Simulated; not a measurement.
# Run report: Ge₂₄Si₂₄H, geometry relaxation (part 1 of 4)

- system: Ge₂₄Si₂₄H (defect cell, 49 atoms in the cell)
- method: DFT PBE, scalar-relativistic, plane waves, PAW, spin-polarised

The structure derives from a Materials Project entry. It belongs to a series of runs on one base structure; here: H interstitial, charge +0, atoms relaxed at the host's cell.

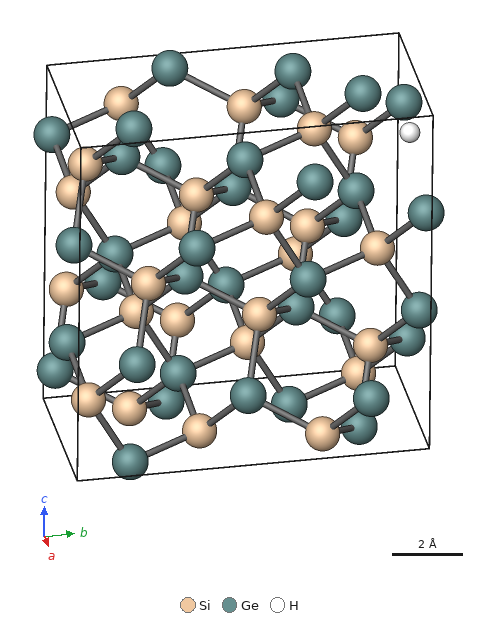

The structure as given in the input (ball-and-stick view of the cell of the calculation, seen at an oblique angle). An atom can appear more than once, as a periodic image.

Summary

| quantity | value |
| --- | --- |
| outcome | converged |
| electrons treated | 433 |
| free energy | −118351.3699 eV |
| Fermi energy | 6.967 eV |
| gap on the k-point mesh | none (metallic) |
| net moment of the cell | 0.00 μB |
| integrated absolute moment | 0.00 μB |
| final volume | 1051.81 Å³ |
| largest force (length of the vector) at the end | 0.011 eV/Å |
| hardware | 4 threads of Intel Xeon (Sapphire Rapids), 192 GiB of memory available, shared host |
| wall time | 7.1 min (CPU time 24 min) |
| peak memory | 4.9 GiB |

Notes

The program warns: some starting moments were not kept.

Input
```yaml
crystal:
  lattice:
    - [7.8859380691, 0.0, -6.5099937871]
    - [-3.9429690345, -6.8294227005, -6.5099937871]
    - [-3.9429690345, 6.8294227005, -6.5099937871]
  atoms:
    - { symbol: Si, position: [0.0417871187, 0.2084537853, 0.875120452], spin: 0.1 }
    - { symbol: Si, position: [0.2084537853, 0.375120452, 0.5417871187] }
    - { symbol: Si, position: [0.875120452, 0.0417871187, 0.2084537853], spin: 0.1 }
    - { symbol: Si, position: [0.7084537853, 0.375120452, 0.0417871187] }
    - { symbol: Si, position: [0.375120452, 0.0417871187, 0.7084537853] }
    - { symbol: Si, position: [0.5417871187, 0.2084537853, 0.375120452] }
    - { symbol: Si, position: [0.2084537853, 0.875120452, 0.0417871187], spin: 0.1 }
    - { symbol: Si, position: [0.875120452, 0.5417871187, 0.7084537853] }
    - { symbol: Si, position: [0.0417871187, 0.7084537853, 0.375120452] }
    - { symbol: Si, position: [0.5417871187, 0.7084537853, 0.875120452] }
    - { symbol: Si, position: [0.7084537853, 0.875120452, 0.5417871187] }
    - { symbol: Si, position: [0.375120452, 0.5417871187, 0.2084537853] }
    - { symbol: Si, position: [0.0417871187, 0.375120452, 0.2084537853] }
    - { symbol: Si, position: [0.2084537853, 0.5417871187, 0.875120452] }
    - { symbol: Si, position: [0.875120452, 0.2084537853, 0.5417871187] }
    - { symbol: Si, position: [0.7084537853, 0.5417871187, 0.375120452] }
    - { symbol: Si, position: [0.375120452, 0.2084537853, 0.0417871187] }
    - { symbol: Si, position: [0.5417871187, 0.375120452, 0.7084537853] }
    - { symbol: Si, position: [0.2084537853, 0.0417871187, 0.375120452] }
    - { symbol: Si, position: [0.875120452, 0.7084537853, 0.0417871187], spin: 0.1 }
    - { symbol: Si, position: [0.0417871187, 0.875120452, 0.7084537853], spin: 0.1 }
    - { symbol: Si, position: [0.5417871187, 0.875120452, 0.2084537853] }
    - { symbol: Si, position: [0.7084537853, 0.0417871187, 0.875120452], spin: 0.1 }
    - { symbol: Si, position: [0.375120452, 0.7084537853, 0.5417871187] }
    - { symbol: Ge, position: [0.166546548, 0.3332132147, 0.9998798813] }
    - { symbol: Ge, position: [0.3332132147, 0.4998798813, 0.666546548] }
    - { symbol: Ge, position: [0.9998798813, 0.166546548, 0.3332132147] }
    - { symbol: Ge, position: [0.8332132147, 0.4998798813, 0.166546548] }
    - { symbol: Ge, position: [0.4998798813, 0.166546548, 0.8332132147] }
    - { symbol: Ge, position: [0.666546548, 0.3332132147, 0.4998798813] }
    - { symbol: Ge, position: [0.3332132147, 0.9998798813, 0.166546548] }
    - { symbol: Ge, position: [0.9998798813, 0.666546548, 0.8332132147] }
    - { symbol: Ge, position: [0.166546548, 0.8332132147, 0.4998798813] }
    - { symbol: Ge, position: [0.666546548, 0.8332132147, 0.9998798813] }
    - { symbol: Ge, position: [0.8332132147, 0.9998798813, 0.666546548] }
    - { symbol: Ge, position: [0.4998798813, 0.666546548, 0.3332132147] }
    - { symbol: Ge, position: [0.166546548, 0.4998798813, 0.3332132147] }
    - { symbol: Ge, position: [0.3332132147, 0.666546548, 0.9998798813] }
    - { symbol: Ge, position: [0.9998798813, 0.3332132147, 0.666546548] }
    - { symbol: Ge, position: [0.8332132147, 0.666546548, 0.4998798813] }
    - { symbol: Ge, position: [0.4998798813, 0.3332132147, 0.166546548] }
    - { symbol: Ge, position: [0.666546548, 0.4998798813, 0.8332132147] }
    - { symbol: Ge, position: [0.3332132147, 0.166546548, 0.4998798813] }
    - { symbol: Ge, position: [0.9998798813, 0.8332132147, 0.166546548], spin: 0.1 }
    - { symbol: Ge, position: [0.166546548, 0.9998798813, 0.8332132147], spin: 0.1 }
    - { symbol: Ge, position: [0.666546548, 0.9998798813, 0.3332132147] }
    - { symbol: Ge, position: [0.8332132147, 0.166546548, 0.9998798813], spin: 0.1 }
    - { symbol: Ge, position: [0.4998798813, 0.8332132147, 0.666546548] }
    - { symbol: H, position: [0.9404761905, 0.9404761905, 0.9404761905], spin: 0.1 }
  host:
    lattice:
      - [3.9429690345, 0.0, 0.0]
      - [-1.9714845173, 3.4147113502, 0.0]
      - [0.0, 0.0, 6.5099937871]
    atoms:
      - { symbol: Si, position: [0.6666666667, 0.3333333333, 0.874638644] }
      - { symbol: Si, position: [0.3333333333, 0.6666666667, 0.374638644] }
      - { symbol: Ge, position: [0.6666666667, 0.3333333333, 0.500360356] }
      - { symbol: Ge, position: [0.3333333333, 0.6666666667, 0.000360356] }
basis:
  ecutwfc: 420
  xc_grid: 2
kpoints:
  mp_grid: { grid: [2, 2, 2], shift: [0.5, 0.5, 0.5] }
hamiltonian:
  xc: pbe
scf:
  occupations: { method: gaussian, width: 0.02 }
output:
  forces: true
  stress: false
  eigenvalues: true
  populations: true
  charged_corrections:
    defect_position: [0.94047619, 0.94047619, 0.94047619]
    epsilon: [[14.1614, 0.0, 0.0], [0.0, 14.1614, 0.0], [0.0, 0.0, 15.2747]]
  write_density: true
  write_potential: true
  elf: true
  volumetric_format: npy
magnetization:
  spin_polarized: true
relax:
  adjacent_minimum: "off"
  f_tol: 0.025
  max_steps: 45
```

Command:
```bash
dft run input.yaml --threads 4 --pin off --max-ram 10240MiB --backend cpu --events-out ev --progress --plain --runs-dir out
```

Output
```
Engine: dft, x86_64-unknown-linux-gnu
Pseudopotentials: kind: paw
Pseudopotential: Si, paw, valence charge 4, recommended cutoff 420 eV (normal), Si.paw
Pseudopotential: Ge, paw, valence charge 14, recommended cutoff 420 eV (normal), Ge.paw
Pseudopotential: H, paw, valence charge 1, recommended cutoff 420 eV (normal), H.paw
Functional definition: PBE
  parameter kappa = 0.804
  parameter beta = 0.06672455060314922
  exchange = pbe_x(kappa = kappa, mu = beta*pi^2/3)
  correlation = pbe_c(beta = beta)
Crystal: 49 atoms, lattice volume = 1051.815 Å³
Basis set: ecut = 420 eV, 20565 PW (Γ), exchange–correlation on 144×144×144 points (8 copies of the dense FFT grid, shifted against one another)
Bands: 266, of which v1, the nominal top of the filled ones, is band 217 counted from 1 (216 counted from 0)
Symmetry: 3 space group operations
Space group: R3 (ITA 146), of the structure as read, at distance tolerance 1.0e-4 Å
Magnetic group: BNS 146.10 (UNI 1240), of the structure as read, at distance tolerance 1.0e-4 Å
k-points: 2 of 8 (time reversal used)
Non-local potential: Si, projectors of the file, l = 0: 2, l = 1: 2, l = 2: 2
Non-local potential: Ge, projectors of the file, l = 0: 2, l = 1: 2, l = 2: 3, l = 3: 1
Non-local potential: H, projectors of the file, l = 0: 2, l = 1: 1
PAW form: soft (Blöchl's): semilocal exchange-correlation on the pseudo side does not see the compensation charge
PAW one-centre angular grid: Si, 110 points (default); XC on 64 Gauss nodes
PAW one-centre angular grid: Ge, 590 points (default); XC on 64 Gauss nodes
PAW one-centre angular grid: H, 110 points (default); XC on 64 Gauss nodes
Starting moments: Σ|m| = 1 μB on 10 of 49 sites
Initial wavefunctions: pseudopotential atomic-orbital guess
Functional: x = pbe(κ = 0.804, μ = 0.2195149727645171), c = pbe(β = 0.06672455060314922)
SCF iter   1: F=—  HF=-118353.412080 eV  |F-HF|=—  |Δ(HF+E_count)|=         —  Δρ=1.98e-2 (↑1.93e-2 ↓1.98e-2)  dr2=1.47e1  dr2_m=6.67e-2  M=0.000 μB ∫|m|=0.205 μB  β_m=0.30  ethr=3.10e-3  ⟨swp⟩=6.0  Hψ=4063  notcnv=0  defer=7
preconditioner: auto → Resta (q_TF=auto, 2.353 Å⁻¹)  ε∞=2.7  [insulator: Δε(μ)=0.153 eV  Ē_g=18.417 eV  σ=0.020 eV  W_gap=1.00  n_scr=232 (ndim 8)  ℏωp=23.8 eV  f_vac=0.000  D(μ)=0.00/eV (n_scr^D=0)  ε∞_Penn≈2.7]
spin=Collinear: Resta preconditioning applied to the charge; magnetization (m = ρ↑ − ρ↓) channel mixes plain (no charge-response kernel on spin).
SCF iter   2: F=—  HF=-118352.233502 eV  |F-HF|=—  |Δ(HF+E_count)|=    1.18e0  Δρ=1.45e-2 (↑1.42e-2 ↓1.45e-2)  dr2=7.71e0  dr2_m=3.35e-2  M=0.000 μB ∫|m|=0.162 μB  β_m=0.30  ethr=3.10e-3  ⟨swp⟩=1.0  Hψ=1224  notcnv=0  defer=16
SCF iter   3: F=—  HF=-118351.278710 eV  |F-HF|=—  |Δ(HF+E_count)|=   9.55e-1  Δρ=6.58e-3 (↑4.10e-3 ↓6.58e-3)  dr2=2.47e0  dr2_m=3.77e-2  M=0.650 μB ∫|m|=0.654 μB  β_m=0.30  ethr=1.78e-3  ⟨swp⟩=2.5  Hψ=1150  notcnv=0  defer=37
SCF iter   4: F=—  HF=-118351.199202 eV  |F-HF|=—  |Δ(HF+E_count)|=   7.95e-2  Δρ=3.81e-3 (↑2.92e-3 ↓3.81e-3)  dr2=1.02e0  dr2_m=1.20e-2  M=0.000 μB ∫|m|=0.128 μB  β_m=0.30  ethr=5.71e-4  ⟨swp⟩=2.2  Hψ=1288  notcnv=0  defer=168
SCF iter   5: F=—  HF=-118351.065307 eV  |F-HF|=—  |Δ(HF+E_count)|=   1.34e-1  Δρ=1.33e-3 (↑1.16e-3 ↓1.33e-3)  dr2=4.98e-2  dr2_m=4.87e-3  M=0.083 μB ∫|m|=0.122 μB  β_m=0.30  ethr=2.36e-4  ⟨swp⟩=2.0  Hψ=1137  notcnv=0  defer=168
SCF iter   6: F=—  HF=-118351.090218 eV  |F-HF|=—  |Δ(HF+E_count)|=   2.49e-2  Δρ=8.41e-4 (↑7.18e-4 ↓8.41e-4)  dr2=2.27e-2  dr2_m=2.19e-3  M=0.241 μB ∫|m|=0.249 μB  β_m=0.30  ethr=1.15e-5  ⟨swp⟩=3.0  Hψ=2120  notcnv=0  defer=168
SCF iter   7: F=—  HF=-118351.104503 eV  |F-HF|=—  |Δ(HF+E_count)|=   1.43e-2  Δρ=7.35e-4 (↑4.56e-4 ↓7.35e-4)  dr2=1.58e-2  dr2_m=1.91e-3  M=0.066 μB ∫|m|=0.101 μB  β_m=0.30  ethr=5.23e-6  ⟨swp⟩=2.0  Hψ=1176  notcnv=0  defer=168
Mixer restart at iter 7: flushing history
spin-set hold released at iteration 7 (site moments contracting): the magnetisation degrees of freedom join the quasi-Newton model from the next iteration; the mixer history was flushed
SCF iter   8: F=—  HF=-118351.106062 eV  |F-HF|=—  |Δ(HF+E_count)|=   1.56e-3  Δρ=4.89e-4 (↑3.44e-4 ↓4.89e-4)  dr2=1.03e-2  dr2_m=6.59e-4  M=0.209 μB ∫|m|=0.215 μB  β_m=0.28  ethr=3.66e-6  ⟨swp⟩=2.0  Hψ=1066  notcnv=0  defer=168
SCF iter   9: F=—  HF=-118351.106973 eV  |F-HF|=—  |Δ(HF+E_count)|=   9.11e-4  Δρ=3.91e-4 (↑2.69e-4 ↓3.91e-4)  dr2=3.86e-3  dr2_m=5.99e-4  M=0.102 μB ∫|m|=0.120 μB  β_m=0.31  ethr=2.37e-6  ⟨swp⟩=2.0  Hψ=1015  notcnv=0  defer=168
SCF iter  10: F=—  HF=-118351.108903 eV  |F-HF|=—  |Δ(HF+E_count)|=   1.93e-3  Δρ=2.04e-4 (↑1.58e-4 ↓2.04e-4)  dr2=1.08e-3  dr2_m=1.68e-4  M=0.113 μB ∫|m|=0.126 μB  β_m=0.38  ethr=8.91e-7  ⟨swp⟩=2.0  Hψ=1103  notcnv=0  defer=168
SCF iter  11: F=—  HF=-118351.110146 eV  |F-HF|=—  |Δ(HF+E_count)|=   1.24e-3  Δρ=5.88e-5 (↑4.53e-5 ↓5.88e-5)  dr2=9.86e-5  dr2_m=1.36e-5  M=0.115 μB ∫|m|=0.125 μB  β_m=0.63  ethr=2.49e-7  ⟨swp⟩=2.0  Hψ=1322  notcnv=0  defer=168
SCF iter  12: F=—  HF=-118351.110365 eV  |F-HF|=—  |Δ(HF+E_count)|=   2.19e-4  Δρ=6.88e-5 (↑1.07e-5 ↓6.88e-5)  dr2=1.30e-4  dr2_m=1.34e-5  M=0.103 μB ∫|m|=0.113 μB  β_m=0.63  ethr=2.28e-8  ⟨swp⟩=2.5  Hψ=1324  notcnv=0  defer=168
SCF iter  13: F=—  HF=-118351.110367 eV  |F-HF|=—  |Δ(HF+E_count)|=   2.62e-6  Δρ=3.44e-5 (↑7.33e-6 ↓3.44e-5)  dr2=2.89e-5  dr2_m=3.87e-6  M=0.105 μB ∫|m|=0.114 μB  β_m=0.82  ethr=2.28e-8  ⟨swp⟩=1.8  Hψ=1059  notcnv=0  defer=168
SCF iter  14: F=—  HF=-118351.110369 eV  |F-HF|=—  |Δ(HF+E_count)|=   1.81e-6  Δρ=2.26e-5 (↑4.46e-6 ↓2.26e-5)  dr2=1.18e-5  dr2_m=1.57e-6  M=0.104 μB ∫|m|=0.113 μB  β_m=0.91  ethr=3.61e-9  ⟨swp⟩=18.0  Hψ=9292  notcnv=0
SCF iter  15: F=—  HF=-118351.110370 eV  |F-HF|=—  |Δ(HF+E_count)|=   7.07e-7  Δρ=7.31e-6 (↑1.75e-6 ↓7.31e-6)  dr2=1.68e-6  dr2_m=1.64e-7  M=0.104 μB ∫|m|=0.112 μB  β_m=0.86  ethr=2.72e-9  ⟨swp⟩=10.5  Hψ=6816  notcnv=0
SCF iter  16: F=-118351.110370 eV  HF=-118351.110370 eV  |F-HF|=3.89e-8  |Δ(HF+E_count)|=   4.24e-8  Δρ=5.68e-7 (↑4.79e-7 ↓5.68e-7)  dr2=5.25e-8  dr2_m=4.20e-10  M=0.104 μB ∫|m|=0.112 μB  ethr=3.88e-10  ⟨swp⟩=9.2  Hψ=6115  notcnv=0
SCF 1 converged in 16 iterations: F = -118351.110370 eV  dr2 = 5.25e-8
  greatest PAW one-centre occupation: 0.998 electrons in one spin orbital (limit 2), on the Ge atom at site 43 (counted from 0), in its partial waves of l = 2
relax step   1: F+E_penalty+E_count = -118351.11036995 eV  Δ(F+E_penalty+E_count) = +0.000e0 eV  max|allowed force component| = 4.160e-1 eV/Å  Δτ_max = 0.0000 Å  (16 SCF iters, dr2 threshold 1.56e-5 eV, accepted)
Initial density: handed on by an earlier stage of this run
Starting moments: Σ|m| = 1 μB on 10 of 49 sites; this step starts from the density that it was given
Initial wavefunctions: those handed on with the density
iter 1 solved again at ethr=1.38e-5 eV; its pass at ethr=3.10e-3 eV (dr2=5.99e-2 eV) is discarded
SCF iter   1: F=—  HF=-118351.262712 eV  |F-HF|=—  |Δ(HF+E_count)|=         —  Δρ=1.49e-3 (↑1.11e-3 ↓1.49e-3)  dr2=6.32e-2  dr2_m=1.83e-3  M=0.000 μB ∫|m|=0.043 μB  β_m=0.30  ethr=1.38e-5  ⟨swp⟩=2.0  Hψ=2954  notcnv=0  defer=168
preconditioner: auto → Resta (q_TF=auto, 2.353 Å⁻¹)  ε∞=5.0  [insulator: Δε(μ)=0.148 eV  Ē_g=7.940 eV  σ=0.020 eV  W_gap=1.00  n_scr=232 (ndim 8)  ℏωp=15.9 eV  f_vac=0.017  D(μ)=0.00/eV (n_scr^D=0)  ε∞_Penn≈5.0]
spin=Collinear: Resta preconditioning applied to the charge; magnetization (m = ρ↑ − ρ↓) channel mixes plain (no charge-response kernel on spin).
SCF iter   2: F=—  HF=-118351.258051 eV  |F-HF|=—  |Δ(HF+E_count)|=   4.66e-3  Δρ=1.08e-3 (↑8.19e-4 ↓1.08e-3)  dr2=3.13e-2  dr2_m=1.05e-3  M=0.000 μB ∫|m|=0.035 μB  β_m=0.65  ethr=1.38e-5  ⟨swp⟩=2.0  Hψ=990  notcnv=0  defer=168
SCF iter   3: F=—  HF=-118351.254128 eV  |F-HF|=—  |Δ(HF+E_count)|=   3.92e-3  Δρ=1.56e-4 (↑1.34e-4 ↓1.56e-4)  dr2=8.80e-4  dr2_m=4.40e-5  M=0.000 μB ∫|m|=0.010 μB  β_m=0.74  ethr=7.23e-6  ⟨swp⟩=2.2  Hψ=1199  notcnv=0  defer=168
SCF iter   4: F=—  HF=-118351.254405 eV  |F-HF|=—  |Δ(HF+E_count)|=   2.77e-4  Δρ=4.34e-5 (↑3.77e-5 ↓4.34e-5)  dr2=5.47e-5  dr2_m=4.65e-6  M=0.000 μB ∫|m|=0.004 μB  β_m=0.77  ethr=2.03e-7  ⟨swp⟩=2.2  Hψ=1461  notcnv=0  defer=168
iter 5 did not close the SCF: its close was put off for a magnetic moment that had not settled (scf_convergence_deferred on its scf_iter line)
SCF iter   5: F=-118351.254420 eV  HF=-118351.254423 eV  |F-HF|=3.36e-6  |Δ(HF+E_count)|=   1.77e-5  Δρ=1.86e-5 (↑1.65e-5 ↓1.86e-5)  dr2=7.80e-6  dr2_m=7.78e-7  M=0.000 μB ∫|m|=0.002 μB  β_m=0.75  ethr=2.50e-9  ⟨swp⟩=17.5  Hψ=10080  notcnv=0
iter 6 did not close the SCF: its close was put off for a magnetic moment that had not settled (scf_convergence_deferred on its scf_iter line)
SCF iter   6: F=-118351.254426 eV  HF=-118351.254425 eV  |F-HF|=5.27e-7  |Δ(HF+E_count)|=   2.34e-6  Δρ=6.16e-6 (↑5.44e-6 ↓6.16e-6)  dr2=9.94e-7  dr2_m=1.06e-7  M=0.000 μB ∫|m|=0.001 μB  β_m=0.78  ethr=1.80e-9  ⟨swp⟩=8.0  Hψ=7181  notcnv=0
SCF iter   7: F=-118351.254426 eV  HF=-118351.254426 eV  |F-HF|=1.07e-7  |Δ(HF+E_count)|=   9.19e-7  Δρ=1.67e-6 (↑1.67e-6 ↓1.64e-6)  dr2=1.24e-7  dr2_m=8.87e-9  M=0.000 μB ∫|m|=0.000 μB  ethr=2.30e-10  ⟨swp⟩=6.0  Hψ=6631  notcnv=0
WARN: the starting moments were not kept: the SCF closed with an absolute magnetisation of 2.0e-4 μB, where they sum to 1 μB in size (10 sites). That is at most 0.1 of that sum. Measured as dr2_m measures the in/out step, that magnetisation stands 3.7e-9 eV from none, at or under the dr2_threshold of 1.1e-5 eV: it is no larger than a step whose dr2_m would equal this threshold. The system may hold no moment; this SCF shows only that its start led to no more than that. This SCF took its magnetisation from the state that an earlier stage of the run handed on, and the starting moments (crystal.atoms[].spin, magnetization.per_species, magnetization.initial_magnetization, or on a non-collinear deck that types none of these the spinor_matrix: blocks that start its atoms; where the total moment is fixed, keep their sum and leave initial_magnetization as it is) reach it only through that state. Under a hybrid functional, moments that its semilocal warm-up loses can be held through it (magnetization.spin_locking: {lock_spins: true, release_at_the_exchange_loop: true}, refused in a deck that types no crystal.atoms[].spin or magnetization.per_species, and beside md: or magnetic_configurations:, beside output.atomic_orbital_hamiltonian at one k-point under exchange of full range, and beside output.current_voltage). To try another start, change the starting moments or, where the run itself opened from a saved state (the deck's checkpoint.read, a session's seed or a resume), run it without that state.
SCF 2 converged in 7 iterations: F = -118351.254426 eV  dr2 = 1.24e-7
[... from here on the iterations of each SCF are left out, up to the last one ...]
relax step   2: F+E_penalty+E_count = -118351.25442650 eV  Δ(F+E_penalty+E_count) = -1.441e-1 eV  max|allowed force component| = 2.678e-1 eV/Å  Δτ_max = 0.1949 Å  (7 SCF iters, dr2 threshold 1.08e-5 eV, accepted)
[... from here on the SCF iterations and repeated set-up lines of each step are left out, up to the last step ...]
SCF 3 converged in 6 iterations: F = -118351.328365 eV  dr2 = 6.88e-7
```
